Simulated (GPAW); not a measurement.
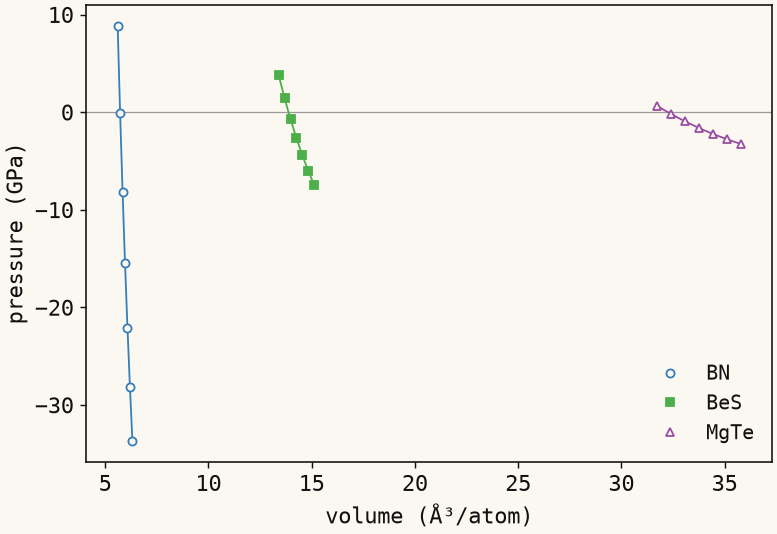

How it was computed, with GPAW 26.7.0: PAW DFT in plane waves, on a grid or in atomic orbitals, no spin polarisation; energies at scaled volumes of the given cell, shape and fractions fixed, counted from the fit's minimum, third-order Birch-Murnaghan fit. Level: LDA.

| setting | value |
| --- | --- |
| occupations | Fermi–Dirac |
| smearing width | 0.05 eV |
| potentials | GPAW PAW data sets (gpaw data 1.2.1) |
| wave cutoff | 800 eV |

Caption: Pressure against volume, with one curve for each compound, for BN, BeS and MgTe (all in space group F-43m (No. 216)).

Settings that differ: BN: k mesh 13×13×13; BeS: k mesh 9×9×9; MgTe: k mesh 7×7×7.

The fitted equilibrium volumes, smallest first, are BN 5.741, BeS 13.885, MgTe 32.261 Å³/atom. The fitted bulk moduli, smallest first, are MgTe 38.9, BeS 102.0, BN 403.3 GPa. For BN, the pressure falls from 8.87 GPa at volume 5.6017 Å³/atom to −33.69 GPa at 6.3168 Å³/atom, and changes sign near 5.72 Å³/atom. For BeS, the pressure falls from 3.79 GPa at volume 13.40 Å³/atom to −7.42 GPa at 15.12 Å³/atom, and changes sign near 13.88 Å³/atom. For MgTe, the pressure falls from 0.66 GPa at volume 31.74 Å³/atom to −3.25 GPa at 35.79 Å³/atom, and changes sign near 32.27 Å³/atom.

Timing: 3 timed runs behind this (LDA equation of state; inputs of 2 atoms) took 43 to 80 s of wall time each, on one thread of AMD EPYC 9R45 (Zen 5) or Arm Neoverse V2. The hosts were shared with other jobs.
